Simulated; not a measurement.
# Geometry relaxation of MoBr₃ (part 1 of 2)

MoBr₃ (8 atoms in the cell), computed with DFT PBE, scalar-relativistic, plane waves, PAW, spin-polarised.

The structure derives from a Materials Project entry. It belongs to a series of runs on one base structure; here: structure listed in a database for this formula (P6_3/mcm, No. 193). Figures and captions count atoms from 1; the log counts them from 0 in places.

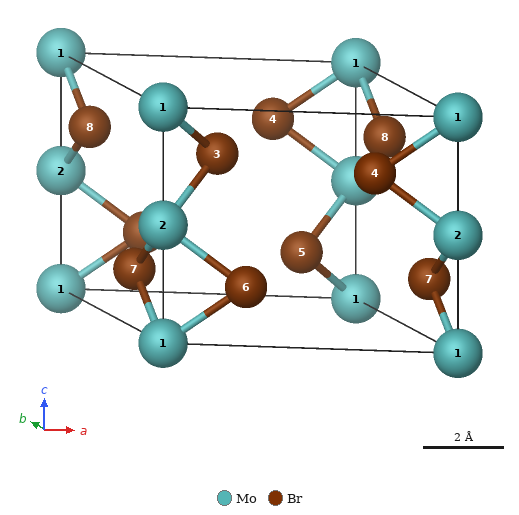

*The structure as given in the input (ball-and-stick view of the cell of the calculation, seen slightly off an axis; atoms are numbered from 1 in the order of the input).*

Near neighbours in the crystal (not all of them lie inside the picture): Mo has 6 Br at 2.60 Å; Br has 2 Mo at 2.60 Å.

Key numbers

| quantity | value |
| --- | --- |
| outcome | converged |
| space group (tolerance 0.01 Å) | P6₃/mcm (193) |
| electrons treated | 70 |
| free energy | −26615.7301 eV |
| Fermi energy | 3.201 eV |
| gap on the k-point mesh | none (metallic) |
| net moment of the cell | 4.33 μB |
| integrated absolute moment | 4.56 μB |
| pressure | 0.01 GPa |
| final volume | 295.65 Å³ |
| largest force (length of the vector) at the end | 0.002 eV/Å |
| final cell | a = 7.527 Å, b = 7.527 Å, c = 6.026 Å, α = 90.00°, β = 90.00°, γ = 120.00° |
| hardware | 1 thread of Intel Xeon (Granite Rapids), 192 GiB of memory available, shared host |
| wall time | 2.2 min |
| peak memory | 0.95 GiB |

Notes

The electronic state found may not be the lowest one. The program warns: another magnetic order may lie lower.

Input file
```yaml
crystal:
  lattice:
    - [7.5259001791, 0.0, 0.0]
    - [-3.7629500896, 6.5176207415, 0.0]
    - [0.0, 0.0, 6.047067]
  atoms:
    - { symbol: Mo, position: [0.0, 0.0, 0.0], spin: 1.76 }
    - { symbol: Mo, position: [0.0, 0.0, 0.5], spin: 1.76 }
    - { symbol: Br, position: [0.281341, 0.281341, 0.75] }
    - { symbol: Br, position: [0.718659, 0.0, 0.75] }
    - { symbol: Br, position: [0.718659, 0.718659, 0.25] }
    - { symbol: Br, position: [0.281341, 0.0, 0.25] }
    - { symbol: Br, position: [0.0, 0.281341, 0.25] }
    - { symbol: Br, position: [0.0, 0.718659, 0.75] }
basis:
  ecutwfc: 420
kpoints:
  mp_grid: { grid: [6, 6, 6] }
hamiltonian:
  xc: pbe
scf:
  occupations: { method: gaussian, width: 0.1 }
output:
  forces: true
  stress: true
  eigenvalues: true
  populations: true
  write_density: true
  write_potential: true
  elf: true
  volumetric_format: npy
magnetization:
  spin_polarized: true
relax:
  adjacent_minimum: "off"
  f_tol: 0.01
  max_steps: 80
  cell: { stress_tol: 0.05 }
```

Launched with:
```bash
dft run input.yaml --threads 1 --pin off --max-ram 2560MiB --backend cpu --events-out ev --progress --plain --runs-dir out
```

The program's output
```
Engine: dft, x86_64-unknown-linux-gnu
Pseudopotentials: kind: paw
Pseudopotential: Mo, paw, valence charge 14, recommended cutoff 420 eV (normal), Mo.paw
Pseudopotential: Br, paw, valence charge 7, recommended cutoff 420 eV (normal), Br.paw
Functional definition: PBE
  parameter kappa = 0.804
  parameter beta = 0.06672455060314922
  exchange = pbe_x(kappa = kappa, mu = beta*pi^2/3)
  correlation = pbe_c(beta = beta)
Crystal: 8 atoms, lattice volume = 296.614 Å³
Basis set: ecut = 420 eV, 5793 PW (Γ), exchange–correlation on 108×108×90 points (8 copies of the dense FFT grid, shifted against one another)
Bands: 45, of which v1, the nominal top of the filled ones, is band 35 counted from 1 (34 counted from 0)
Symmetry: 24 space group operations
Space group: P63/mcm (ITA 193), of the structure as read, at distance tolerance 6.7e-5 Å
Magnetic group: BNS 193.253 (UNI 1483), of the structure as read, at distance tolerance 6.7e-5 Å
k-points: 28 of 216
Non-local potential: Mo, projectors of the file, l = 0: 3, l = 1: 2, l = 2: 2, l = 3: 1
Non-local potential: Br, projectors of the file, l = 0: 2, l = 1: 2, l = 2: 2
PAW form: soft (Blöchl's): semilocal exchange-correlation on the pseudo side does not see the compensation charge
PAW one-centre angular grid: Mo, 590 points (default); XC on 64 Gauss nodes
PAW one-centre angular grid: Br, 110 points (default); XC on 64 Gauss nodes
Initial density: superposition of atomic densities (chi_scale 0.1, normalization cell, long waves kept (reshape's long-wave potential 0.06 eV rms))
Starting moments: Σ|m| = 3.52 μB on 2 of 8 sites
Initial wavefunctions: pseudopotential atomic-orbital guess
Functional: x = pbe(κ = 0.804, μ = 0.2195149727645171), c = pbe(β = 0.06672455060314922)
SCF iter   1: F=—  HF=-26616.332722 eV  |F-HF|=—  |Δ(HF+E_count)|=         —  Δρ=1.90e-2 (↑1.90e-2 ↓1.54e-2)  dr2=2.88e0  dr2_m=4.22e-1  M=4.180 μB ∫|m|=4.271 μB  β_m=0.30  ethr=3.10e-3  ⟨swp⟩=9.6  Hψ=11459  notcnv=0
Mixer restart at iter 1: flushing history
preconditioner: auto → none  [metal: Δε(μ)=0.045 eV  Ē_g=8.774 eV  σ=0.100 eV  W_gap=0.24  n_scr=46 (ndim 8)  ℏωp=15.8 eV  f_vac=0.218  D(μ)=3.04/eV (n_scr^D=8)  sad-step TF]
SCF iter   2: F=—  HF=-26616.035571 eV  |F-HF|=—  |Δ(HF+E_count)|=   2.97e-1  Δρ=1.44e-2 (↑1.44e-2 ↓1.17e-2)  dr2=1.91e0  dr2_m=2.38e-1  M=4.270 μB ∫|m|=4.370 μB  β_m=0.61  ethr=3.10e-3  ⟨swp⟩=1.5  Hψ=3080  notcnv=0
SCF iter   3: F=—  HF=-26615.782166 eV  |F-HF|=—  |Δ(HF+E_count)|=   2.53e-1  Δρ=3.84e-3 (↑3.23e-3 ↓3.84e-3)  dr2=5.38e-1  dr2_m=1.56e-3  M=4.333 μB ∫|m|=4.548 μB  β_m=0.51  ethr=2.73e-3  ⟨swp⟩=2.4  Hψ=4122  notcnv=0  defer=161
SCF iter   4: F=—  HF=-26615.728579 eV  |F-HF|=—  |Δ(HF+E_count)|=   5.36e-2  Δρ=1.43e-3 (↑1.43e-3 ↓9.89e-4)  dr2=1.01e-2  dr2_m=1.44e-3  M=4.333 μB ∫|m|=4.556 μB  β_m=0.54  ethr=7.69e-4  ⟨swp⟩=2.4  Hψ=4157  notcnv=0  defer=163
SCF iter   5: F=—  HF=-26615.724950 eV  |F-HF|=—  |Δ(HF+E_count)|=         —  Δρ=6.77e-4 (↑4.95e-4 ↓6.77e-4)  dr2=1.29e-3  dr2_m=6.96e-4  M=4.333 μB ∫|m|=4.572 μB  β_m=0.54  ethr=1.44e-5  ⟨swp⟩=2.0  Hψ=4464  notcnv=0  defer=165
Mixer restart at iter 5: flushing history
SCF iter   6: F=—  HF=-26615.725848 eV  |F-HF|=—  |Δ(HF+E_count)|=   8.98e-4  Δρ=3.35e-4 (↑3.34e-4 ↓3.35e-4)  dr2=2.11e-4  dr2_m=2.33e-4  M=4.333 μB ∫|m|=4.576 μB  β_m=0.72  ethr=1.84e-6  ⟨swp⟩=2.1  Hψ=3766  notcnv=0  defer=165
SCF iter   7: F=—  HF=-26615.726134 eV  |F-HF|=—  |Δ(HF+E_count)|=   2.86e-4  Δρ=1.17e-4 (↑7.28e-5 ↓1.17e-4)  dr2=1.12e-4  dr2_m=1.39e-5  M=4.333 μB ∫|m|=4.580 μB  β_m=0.64  ethr=3.02e-7  ⟨swp⟩=2.0  Hψ=4426  notcnv=0  defer=165
SCF iter   8: F=—  HF=-26615.726124 eV  |F-HF|=—  |Δ(HF+E_count)|=   9.96e-6  Δρ=3.25e-5 (↑1.51e-5 ↓3.25e-5)  dr2=1.26e-5  dr2_m=7.45e-7  M=4.333 μB ∫|m|=4.581 μB  β_m=0.54  ethr=1.60e-7  ⟨swp⟩=2.0  Hψ=3696  notcnv=0  defer=165
SCF iter   9: F=—  HF=-26615.726124 eV  |F-HF|=—  |Δ(HF+E_count)|=   1.38e-8  Δρ=1.62e-5 (↑1.62e-5 ↓7.73e-6)  dr2=1.22e-6  dr2_m=2.86e-7  M=4.333 μB ∫|m|=4.581 μB  β_m=0.58  ethr=1.79e-8  ⟨swp⟩=2.2  Hψ=3988  notcnv=0  defer=165
SCF iter  10: F=—  HF=-26615.726125 eV  |F-HF|=—  |Δ(HF+E_count)|=   1.88e-7  Δρ=4.57e-6 (↑4.57e-6 ↓2.49e-6)  dr2=8.70e-8  dr2_m=2.73e-8  M=4.333 μB ∫|m|=4.582 μB  β_m=0.71  ethr=1.74e-9  ⟨swp⟩=2.4  Hψ=3962  notcnv=0  defer=165
SCF iter  11: F=—  HF=-26615.726125 eV  |F-HF|=—  |Δ(HF+E_count)|=   3.92e-8  Δρ=9.16e-7 (↑9.16e-7 ↓5.58e-7)  dr2=2.28e-9  dr2_m=1.26e-9  M=4.333 μB ∫|m|=4.582 μB  β_m=0.75  ethr=1.24e-10  ⟨swp⟩=2.4  Hψ=3794  notcnv=0  defer=165
SCF iter  12: F=-26615.726125 eV  HF=-26615.726125 eV  |F-HF|=8.73e-11  |Δ(HF+E_count)|=   2.57e-9  Δρ=1.69e-7 (↑1.69e-7 ↓1.41e-7)  dr2=2.81e-11  dr2_m=5.82e-11  M=4.333 μB ∫|m|=4.582 μB  ethr=3.26e-12  ⟨swp⟩=15.5  Hψ=17418  notcnv=0
SCF 1 converged in 12 iterations: F = -26615.726125 eV  dr2 = 2.81e-11
  greatest PAW one-centre occupation: 0.998 electrons in one spin orbital (limit 2), on the Mo atom at site 1 (counted from 0), in its partial waves of l = 0
relax step   1: F+E_penalty+E_count = -26615.72612461 eV  Δ(F+E_penalty+E_count) = +0.000e0 eV  max|allowed force component| = 1.130e-1 eV/Å  Δτ_max = 0.0000 Å  P = -0.409 GPa  Ω = 296.614 Å³  (12 SCF iters, accepted)
Crystal: 8 atoms, lattice volume = 295.558 Å³
Basis set: ecut = 420 eV, 5781 PW (Γ), exchange–correlation on 108×108×90 points (8 copies of the dense FFT grid, shifted against one another)
Initial density: handed on by an earlier stage of this run
Starting moments: Σ|m| = 3.52 μB on 2 of 8 sites; this step starts from the density that it was given
Initial wavefunctions: those handed on with the density
iter 1 solved again at ethr=1.49e-6 eV; its pass at ethr=3.10e-3 eV (dr2=1.04e-3 eV) is discarded
SCF iter   1: F=—  HF=-26615.722244 eV  |F-HF|=—  |Δ(HF+E_count)|=         —  Δρ=3.94e-4 (↑3.94e-4 ↓3.15e-4)  dr2=9.02e-4  dr2_m=8.74e-5  M=4.333 μB ∫|m|=4.570 μB  β_m=0.65  ethr=1.49e-6  ⟨swp⟩=3.0  Hψ=13114  notcnv=0
preconditioner: auto → Resta (q_TF=auto, 2.146 Å⁻¹)  ε∞=4.2  [insulator: Δε(μ)=0.538 eV  Ē_g=8.939 eV  σ=0.100 eV  W_gap=1.00  n_scr=46 (ndim 8)  ℏωp=15.9 eV  f_vac=0.258  D(μ)=0.00/eV (n_scr^D=0)  ε∞_Penn≈4.2]
spin=Collinear: Resta preconditioning applied to the charge; magnetization (m = ρ↑ − ρ↓) channel mixes plain (no charge-response kernel on spin).
SCF iter   2: F=—  HF=-26615.723993 eV  |F-HF|=—  |Δ(HF+E_count)|=   1.75e-3  Δρ=2.12e-4 (↑1.67e-4 ↓2.12e-4)  dr2=6.96e-4  dr2_m=1.93e-5  M=4.333 μB ∫|m|=4.569 μB  β_m=0.65  ethr=1.29e-6  ⟨swp⟩=2.8  Hψ=4146  notcnv=0
SCF iter   3: F=—  HF=-26615.725027 eV  |F-HF|=—  |Δ(HF+E_count)|=   1.03e-3  Δρ=1.43e-4 (↑1.05e-4 ↓1.43e-4)  dr2=3.74e-4  dr2_m=9.26e-6  M=4.333 μB ∫|m|=4.569 μB  β_m=0.82  ethr=9.95e-7  ⟨swp⟩=2.2  Hψ=3557  notcnv=0
SCF iter   4: F=—  HF=-26615.725320 eV  |F-HF|=—  |Δ(HF+E_count)|=   2.93e-4  Δρ=3.04e-5 (↑3.04e-5 ↓2.60e-5)  dr2=1.46e-5  dr2_m=2.02e-7  M=4.333 μB ∫|m|=4.568 μB  β_m=0.88  ethr=5.35e-7  ⟨swp⟩=2.6  Hψ=4833  notcnv=0
SCF iter   5: F=—  HF=-26615.725372 eV  |F-HF|=—  |Δ(HF+E_count)|=   5.28e-5  Δρ=1.06e-5 (↑1.06e-5 ↓9.79e-6)  dr2=2.46e-6  dr2_m=6.92e-9  M=4.333 μB ∫|m|=4.568 μB  β_m=0.94  ethr=2.09e-8  ⟨swp⟩=2.6  Hψ=4488  notcnv=0
SCF iter   6: F=—  HF=-26615.725377 eV  |F-HF|=—  |Δ(HF+E_count)|=   4.60e-6  Δρ=1.39e-6 (↑1.37e-6 ↓1.39e-6)  dr2=3.83e-8  dr2_m=3.24e-10  M=4.333 μB ∫|m|=4.568 μB  β_m=0.97  ethr=3.51e-9  ⟨swp⟩=2.0  Hψ=4365  notcnv=0
SCF iter   7: F=-26615.725377 eV  HF=-26615.725377 eV  |F-HF|=3.13e-8  |Δ(HF+E_count)|=   5.22e-8  Δρ=1.08e-6 (↑9.70e-7 ↓1.08e-6)  dr2=3.76e-8  dr2_m=6.09e-11  M=4.333 μB ∫|m|=4.568 μB  ethr=5.47e-11  ⟨swp⟩=9.0  Hψ=17915  notcnv=0
the search or the solves at the SCF's close seem to have found levels that the self-consistency loop had missed (the run counts 1). By its estimate they hold under 1e-12 electrons; where the run keeps them, the occupations were computed again with them
SCF 2 converged in 7 iterations: F = -26615.725377 eV  dr2 = 3.76e-8
relax step   2: F+E_penalty+E_count = -26615.72537704 eV  Δ(F+E_penalty+E_count) = +7.476e-4 eV  max|allowed force component| = 1.372e-1 eV/Å  Δτ_max = 0.0188 Å  P = +0.454 GPa  Ω = 295.558 Å³  energy of the carried Pulay correction = +8.144e-5 eV  (7 SCF iters, dr2 threshold 7.99e-7 eV, rejected (line search))
Crystal: 8 atoms, lattice volume = 295.731 Å³
iter 1 solved again at ethr=5.32e-7 eV; its pass at ethr=3.10e-3 eV (dr2=3.72e-4 eV) is discarded
SCF iter   1: F=—  HF=-26615.729010 eV  |F-HF|=—  |Δ(HF+E_count)|=         —  Δρ=2.54e-4 (↑2.54e-4 ↓1.96e-4)  dr2=3.03e-4  dr2_m=2.80e-5  M=4.333 μB ∫|m|=4.574 μB  β_m=0.65  ethr=5.32e-7  ⟨swp⟩=3.0  Hψ=12984  notcnv=0
preconditioner: auto → Resta (q_TF=auto, 2.146 Å⁻¹)  ε∞=4.2  [insulator: Δε(μ)=0.549 eV  Ē_g=8.861 eV  σ=0.100 eV  W_gap=1.00  n_scr=46 (ndim 8)  ℏωp=15.9 eV  f_vac=0.253  D(μ)=0.00/eV (n_scr^D=0)  ε∞_Penn≈4.2]
spin=Collinear: Resta preconditioning applied to the charge; magnetization (m = ρ↑ − ρ↓) channel mixes plain (no charge-response kernel on spin).
SCF iter   2: F=—  HF=-26615.729535 eV  |F-HF|=—  |Δ(HF+E_count)|=   5.25e-4  Δρ=1.31e-4 (↑1.13e-4 ↓1.31e-4)  dr2=2.57e-4  dr2_m=6.53e-6  M=4.333 μB ∫|m|=4.575 μB  β_m=0.65  ethr=4.33e-7  ⟨swp⟩=2.1  Hψ=4049  notcnv=0
SCF iter   3: F=—  HF=-26615.729906 eV  |F-HF|=—  |Δ(HF+E_count)|=   3.70e-4  Δρ=8.41e-5 (↑6.64e-5 ↓8.41e-5)  dr2=1.25e-4  dr2_m=3.03e-6  M=4.333 μB ∫|m|=4.575 μB  β_m=0.82  ethr=3.67e-7  ⟨swp⟩=2.2  Hψ=3781  notcnv=0
SCF iter   4: F=—  HF=-26615.730012 eV  |F-HF|=—  |Δ(HF+E_count)|=   1.06e-4  Δρ=1.34e-5 (↑1.34e-5 ↓9.84e-6)  dr2=1.38e-6  dr2_m=7.03e-8  M=4.333 μB ∫|m|=4.575 μB  β_m=0.88  ethr=1.79e-7  ⟨swp⟩=2.1  Hψ=4055  notcnv=0
SCF iter   5: F=—  HF=-26615.730019 eV  |F-HF|=—  |Δ(HF+E_count)|=   7.39e-6  Δρ=6.77e-6 (↑6.77e-6 ↓6.42e-6)  dr2=1.11e-6  dr2_m=2.95e-9  M=4.333 μB ∫|m|=4.575 μB  β_m=0.94  ethr=1.98e-9  ⟨swp⟩=2.4  Hψ=4339  notcnv=0
SCF iter   6: F=—  HF=-26615.730021 eV  |F-HF|=—  |Δ(HF+E_count)|=   1.86e-6  Δρ=1.17e-6 (↑1.09e-6 ↓1.17e-6)  dr2=2.91e-8  dr2_m=1.63e-10  M=4.333 μB ∫|m|=4.575 μB  β_m=0.97  ethr=1.58e-9  ⟨swp⟩=2.2  Hψ=4314  notcnv=0
SCF iter   7: F=—  HF=-26615.730021 eV  |F-HF|=—  |Δ(HF+E_count)|=   2.84e-8  Δρ=4.01e-7 (↑3.60e-7 ↓4.01e-7)  dr2=4.85e-9  dr2_m=1.07e-11  M=4.333 μB ∫|m|=4.575 μB  β_m=0.98  ethr=4.16e-11  ⟨swp⟩=2.1  Hψ=4398  notcnv=0
SCF iter   8: F=—  HF=-26615.730021 eV  |F-HF|=—  |Δ(HF+E_count)|=   4.51e-9  Δρ=5.97e-8 (↑5.64e-8 ↓5.97e-8)  dr2=6.52e-11  dr2_m=2.10e-13  M=4.333 μB ∫|m|=4.575 μB  β_m=0.98  ethr=6.92e-12  ⟨swp⟩=2.0  Hψ=3698  notcnv=0
SCF iter   9: F=-26615.730021 eV  HF=-26615.730021 eV  |F-HF|=5.46e-11  |Δ(HF+E_count)|=  1.86e-10  Δρ=4.45e-8 (↑4.45e-8 ↓4.45e-8)  dr2=6.56e-11  dr2_m=1.18e-13  M=4.333 μB ∫|m|=4.575 μB  ethr=1.00e-12  ⟨swp⟩=5.6  Hψ=12416  notcnv=0
the search or the solves at the SCF's close seem to have found levels that the self-consistency loop had missed (the run counts 1). By its estimate they hold under 1e-12 electrons; where the run keeps them, the occupations were computed again with them
SCF 3 converged in 9 iterations: F = -26615.730021 eV  dr2 = 6.56e-11
relax step   3: F+E_penalty+E_count = -26615.73002079 eV  Δ(F+E_penalty+E_count) = -3.896e-3 eV  max|allowed force component| = 1.380e-2 eV/Å  Δτ_max = 0.0062 Å  P = -0.052 GPa  Ω = 295.731 Å³  energy of the carried Pulay correction = +6.804e-5 eV  (9 SCF iters, accepted)
Crystal: 8 atoms, lattice volume = 295.647 Å³
iter 1 solved again at ethr=3.78e-8 eV; its pass at ethr=3.10e-3 eV (dr2=2.65e-5 eV) is discarded
SCF iter   1: F=—  HF=-26615.730203 eV  |F-HF|=—  |Δ(HF+E_count)|=         —  Δρ=5.24e-5 (↑5.24e-5 ↓3.42e-5)  dr2=1.33e-5  dr2_m=2.57e-6  M=4.333 μB ∫|m|=4.574 μB  β_m=0.65  ethr=3.78e-8  ⟨swp⟩=3.1  Hψ=13233  notcnv=0
preconditioner: auto → Resta (q_TF=auto, 2.146 Å⁻¹)  ε∞=4.2  [insulator: Δε(μ)=0.549 eV  Ē_g=8.878 eV  σ=0.100 eV  W_gap=1.00  n_scr=46 (ndim 8)  ℏωp=15.9 eV  f_vac=0.254  D(μ)=0.00/eV (n_scr^D=0)  ε∞_Penn≈4.2]
spin=Collinear: Resta preconditioning applied to the charge; magnetization (m = ρ↑ − ρ↓) channel mixes plain (no charge-response kernel on spin).
SCF iter   2: F=—  HF=-26615.730121 eV  |F-HF|=—  |Δ(HF+E_count)|=   8.21e-5  Δρ=2.19e-5 (↑2.19e-5 ↓1.95e-5)  dr2=6.66e-6  dr2_m=5.17e-7  M=4.333 μB ∫|m|=4.574 μB  β_m=0.65  ethr=1.91e-8  ⟨swp⟩=2.2  Hψ=3762  notcnv=0
SCF iter   3: F=—  HF=-26615.730131 eV  |F-HF|=—  |Δ(HF+E_count)|=   1.02e-5  Δρ=9.45e-6 (↑8.09e-6 ↓9.45e-6)  dr2=1.65e-6  dr2_m=6.52e-8  M=4.333 μB ∫|m|=4.574 μB  β_m=0.82  ethr=9.52e-9  ⟨swp⟩=2.0  Hψ=3969  notcnv=0
SCF iter   4: F=—  HF=-26615.730131 eV  |F-HF|=—  |Δ(HF+E_count)|=   2.39e-7  Δρ=1.83e-6 (↑1.83e-6 ↓1.34e-6)  dr2=2.59e-8  dr2_m=1.84e-9  M=4.333 μB ∫|m|=4.574 μB  β_m=0.88  ethr=2.36e-9  ⟨swp⟩=2.0  Hψ=3695  notcnv=0
SCF iter   5: F=—  HF=-26615.730132 eV  |F-HF|=—  |Δ(HF+E_count)|=   1.00e-7  Δρ=8.53e-7 (↑8.53e-7 ↓7.23e-7)  dr2=1.46e-8  dr2_m=4.75e-11  M=4.333 μB ∫|m|=4.574 μB  β_m=0.94  ethr=3.70e-11  ⟨swp⟩=2.0  Hψ=4021  notcnv=0
SCF iter   6: F=-26615.730132 eV  HF=-26615.730132 eV  |F-HF|=1.02e-10  |Δ(HF+E_count)|=   2.57e-8  Δρ=1.68e-7 (↑1.68e-7 ↓1.52e-7)  dr2=4.05e-10  dr2_m=1.50e-11  M=4.333 μB ∫|m|=4.574 μB  ethr=2.08e-11  ⟨swp⟩=6.2  Hψ=15488  notcnv=0
SCF 4 converged in 6 iterations: F = -26615.730132 eV  dr2 = 4.05e-10
relax step   4: F+E_penalty+E_count = -26615.73013158 eV  Δ(F+E_penalty+E_count) = -1.108e-4 eV  max|allowed force component| = 1.885e-3 eV/Å  Δτ_max = 0.0011 Å  P = +0.010 GPa  Ω = 295.647 Å³  energy of the carried Pulay correction = +7.458e-5 eV  (6 SCF iters, dr2 threshold 1.94e-8 eV, accepted)
Initial wavefunctions: pseudopotential atomic-orbital guess (no wavefunctions were taken with the density)
iter 1 solved again at ethr=2.32e-6 eV; its pass at ethr=3.10e-3 eV (dr2=1.62e-3 eV) is discarded
SCF iter   1: F=—  HF=-26615.730164 eV  |F-HF|=—  |Δ(HF+E_count)|=         —  Δρ=2.38e-6 (↑2.38e-6 ↓2.26e-6)  dr2=2.21e-8  dr2_m=9.98e-10  M=4.333 μB ∫|m|=4.574 μB  β_m=0.65  ethr=2.32e-6  ⟨swp⟩=3.0  Hψ=17851  notcnv=0
eigensolver tolerance schedule: the retry pair's looser diagonalisation over-reported the residual by 73408.02 of it (diagonalisation noise at an unbounded share of the residual, at the tolerance the schedule requests for it); recorded, not acted on — ethr = c·dr2/N_el stays at c = 1.0e-1
preconditioner: auto → Resta (q_TF=auto, 2.146 Å⁻¹)  ε∞=4.2  [insulator: Δε(μ)=0.549 eV  Ē_g=8.877 eV  σ=0.100 eV  W_gap=1.00  n_scr=46 (ndim 8)  ℏωp=15.9 eV  f_vac=0.254  D(μ)=0.00/eV (n_scr^D=0)  ε∞_Penn≈4.2]
spin=Collinear: Resta preconditioning applied to the charge; magnetization (m = ρ↑ − ρ↓) channel mixes plain (no charge-response kernel on spin).
SCF iter   2: F=—  HF=-26615.730060 eV  |F-HF|=—  |Δ(HF+E_count)|=   1.04e-4  Δρ=1.24e-6 (↑1.24e-6 ↓1.17e-6)  dr2=1.37e-8  dr2_m=5.54e-10  M=4.333 μB ∫|m|=4.574 μB  β_m=0.37  ethr=3.15e-11  ⟨swp⟩=4.1  Hψ=7851  notcnv=0
SCF iter   3: F=—  HF=-26615.730060 eV  |F-HF|=—  |Δ(HF+E_count)|=   2.22e-9  Δρ=9.17e-7 (↑9.17e-7 ↓8.86e-7)  dr2=4.71e-9  dr2_m=3.37e-10  M=4.333 μB ∫|m|=4.574 μB  β_m=0.69  ethr=1.95e-11  ⟨swp⟩=1.1  Hψ=2563  notcnv=0
SCF iter   4: F=—  HF=-26615.730060 eV  |F-HF|=—  |Δ(HF+E_count)|=   1.66e-9  Δρ=6.64e-7 (↑6.64e-7 ↓5.86e-7)  dr2=4.27e-9  dr2_m=8.63e-11  M=4.333 μB ∫|m|=4.574 μB  β_m=0.63  ethr=6.72e-12  ⟨swp⟩=2.0  Hψ=4427  notcnv=0
SCF iter   5: F=—  HF=-26615.730060 eV  |F-HF|=—  |Δ(HF+E_count)|=  7.71e-10  Δρ=3.70e-7 (↑3.70e-7 ↓3.29e-7)  dr2=1.28e-9  dr2_m=3.20e-11  M=4.333 μB ∫|m|=4.574 μB  β_m=0.76  ethr=6.09e-12  ⟨swp⟩=1.5  Hψ=2921  notcnv=0
SCF iter   6: F=—  HF=-26615.730060 eV  |F-HF|=—  |Δ(HF+E_count)|=  2.58e-10  Δρ=1.37e-7 (↑1.37e-7 ↓1.21e-7)  dr2=1.45e-10  dr2_m=5.68e-12  M=4.333 μB ∫|m|=4.574 μB  β_m=0.82  ethr=1.82e-12  ⟨swp⟩=2.4  Hψ=3646  notcnv=0
SCF iter   7: F=-26615.730060 eV  HF=-26615.730060 eV  |F-HF|=7.28e-12  |Δ(HF+E_count)|=  2.55e-11  Δρ=5.55e-8 (↑5.55e-8 ↓4.80e-8)  dr2=1.88e-11  dr2_m=1.16e-12  M=4.333 μB ∫|m|=4.574 μB  ethr=1.00e-12  ⟨swp⟩=6.9  Hψ=12736  notcnv=0
SCF 5 converged in 7 iterations: F = -26615.730060 eV  dr2 = 1.88e-11
relax step   5: F+E_penalty+E_count = -26615.73005994 eV  Δ(F+E_penalty+E_count) = +7.164e-5 eV  max|allowed force component| = 1.882e-3 eV/Å  Δτ_max = 0.0000 Å  P = +0.011 GPa  Ω = 295.647 Å³  stress off target by 1.99e-2 GPa  SCF on the basis re-selected at this cell (its energy is not comparable with the rows above)  (7 SCF iters)
```
